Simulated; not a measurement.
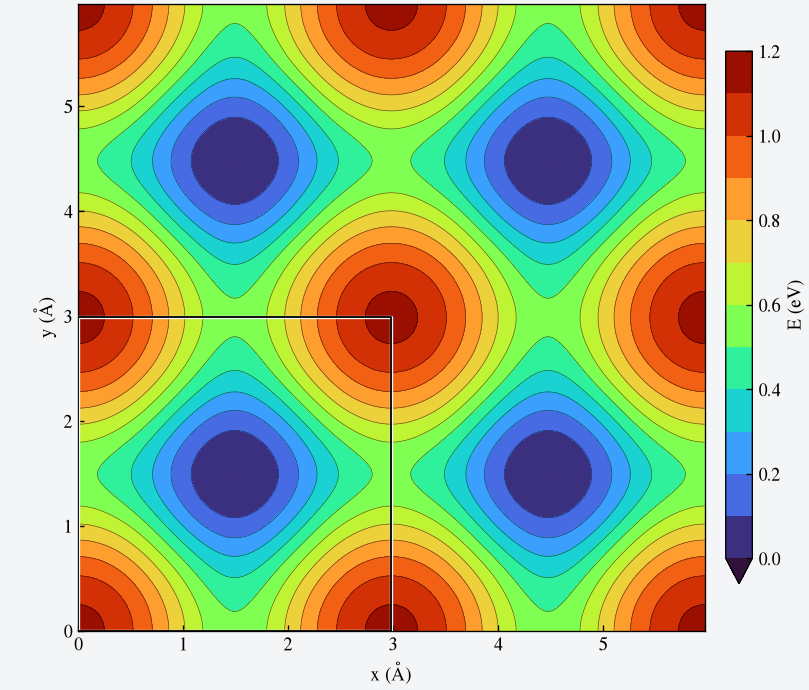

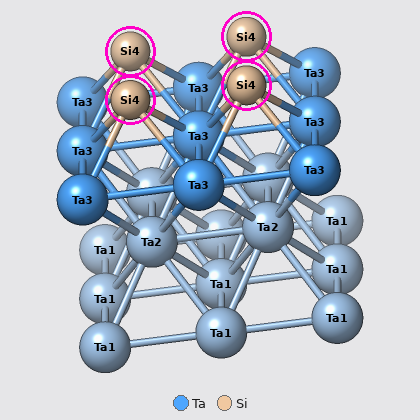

Energy landscape of Si on a Ta(100) slab cut from the Fm-3m phase, its upper half relaxed before the scan (3 atoms of substrate and one adsorbate in a 1 × 1 cell). Si is moved over the surface cell; relaxed at each place: the height of the adsorbate's atoms; substrate rigid; the origin of the map has the adsorbate above Ta3. Places are given modulo a cell vector. The map is drawn in real space over the plane of the surface. Grid: 6 × 6 points; 10 points were computed and 26 follow by symmetry. Energies are in eV, from the lowest grid point. With one adsorbate in each 1 × 1 cell, its nearest image is 3.0 Å away, so neighbouring adsorbates interact. Method: DFT PBE, scalar-relativistic, plane waves, PAW. Settings: cutoff 420 eV, k-mesh 9×9×1, gaussian smearing 0.1 eV, no spin polarisation.

The picture shows filled contours, the outline of one cell of the 2 × 2 shown. Between grid points the surface is interpolated. The second picture is the structure at the lowest point; rings mark the moved atoms.

> Describe this landscape.

The lowest grid point is at a fourfold hollow over a second-layer Ta atom, (3/6, 3/6) of the cell vectors. No other kind of well shows on this grid. The highest grid point, the top site over a surface Ta atom, (0/6, 0/6) of the cell vectors, lies 1.13 eV above the lowest. On the interpolated surface the easiest way out of the lowest well to its copy in the next cell or period passes a barrier of about 0.52 eV. At the lowest point the adsorbate has 4 Ta at 2.85 Å as nearest neighbours, at the highest 1 Ta at 2.59 Å. Its relaxed height above the top atom is 1.92 Å at the lowest and 2.59 Å at the highest point.

The values on the grid:

| second ↓, first → | 0/6 | 1/6 | 2/6 | 3/6 | 4/6 | 5/6 |
| --- | --- | --- | --- | --- | --- | --- |
| 5/6 | 1.01 | 0.89 | 0.60 | 0.40 | 0.60 | 0.89 |
| 4/6 | 0.71 | 0.60 | 0.30 | 0.14 | 0.30 | 0.60 |
| 3/6 | 0.52 | 0.40 | 0.14 | 0.00 | 0.14 | 0.40 |
| 2/6 | 0.71 | 0.60 | 0.30 | 0.14 | 0.30 | 0.60 |
| 1/6 | 1.01 | 0.89 | 0.60 | 0.40 | 0.60 | 0.89 |
| 0/6 | 1.13 | 1.01 | 0.71 | 0.52 | 0.71 | 1.01 |

Each point was launched as `dft run input.yaml --threads 1 --pin off --max-ram 3072MiB --backend cpu --events-out ev --progress --plain --runs-dir out`. The whole map (10 points run) took 3.3 min on 1 thread of Intel(R) Xeon(R) 6975P-C (Granite Rapids), on a shared host.

PAW datasets: the set soft_1.
